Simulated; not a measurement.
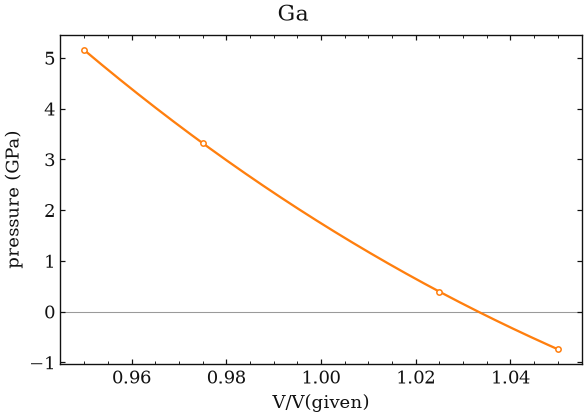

Plotted: pressure against V/V(given) for Ga, space group C2/c (No. 15).

Starting cell:
```
CELL_PARAMETERS angstrom
1.38300 -4.02650 0.00000
1.38300 4.02650 0.00000
-0.11750 0.00000 3.32990
ATOMIC_POSITIONS crystal
Ga 0.86900 0.13100 0.25000
Ga 0.13100 0.86900 0.75000
```

Computed with an electronic-structure code: periodic Kohn-Sham DFT of a crystal at fixed atoms, scaled to the stated factor times the given cell; pressure positive in compression. Level: PBE.

- method: frozen-core PAW
- relativity: scalar
- k mesh: 14×14×11
- occupations: Fermi–Dirac
- smearing width: 0.03 eV
- wave cutoff: 420 eV
- PAW set: soft_2

V(given) is 18.54 Å³/atom.

Question: Read off the course of the pressure.

Answer: It falls from 5.153 GPa at V/V(given) 0.950 to −0.744 GPa at 1.050, and changes sign near 1.034.

Note: no gap: field gradients move with the k mesh; the atomic fractions, and in a volume scan the shape, are frozen while scaling, which makes layered, chain and framework solids too stiff.

Timing: 4 timed runs behind this (inputs of 2 atoms) took 9.1 to 11 s of wall time each, on one thread of Intel Xeon 6975P-C (Granite Rapids). The hosts were shared with other jobs. The program was a development build.
